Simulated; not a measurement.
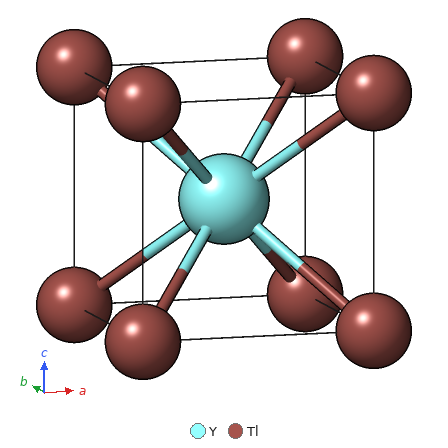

System: YTl, space group Pm-3m (No. 221). The picture shows the conventional cell.

The cell holds 2 atoms.

Calculation: volume and cell lengths of one structure relaxed by several density functionals; plane waves with PAW datasets, Γ-centred k mesh. All runs: no spin polarisation.

- occupations: Gaussian
- smearing width: 0.1 eV

The space group named is that of the starting cell.

Describe the result: the volume by functional. The cases: PBE+D3(BJ); PBEsol; PBE.

PBEsol gives 26.07 Å³/atom, PBE+D3(BJ) 26.36 Å³/atom and PBE 27.49 Å³/atom.

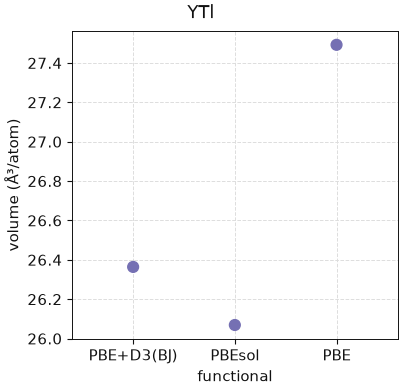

Time and hardware: 3 of the runs behind this (inputs of 2 atoms) took 21 to 23 s of wall time each, on one thread of Arm Neoverse V1. The hosts were shared with other jobs. The program was a development build.
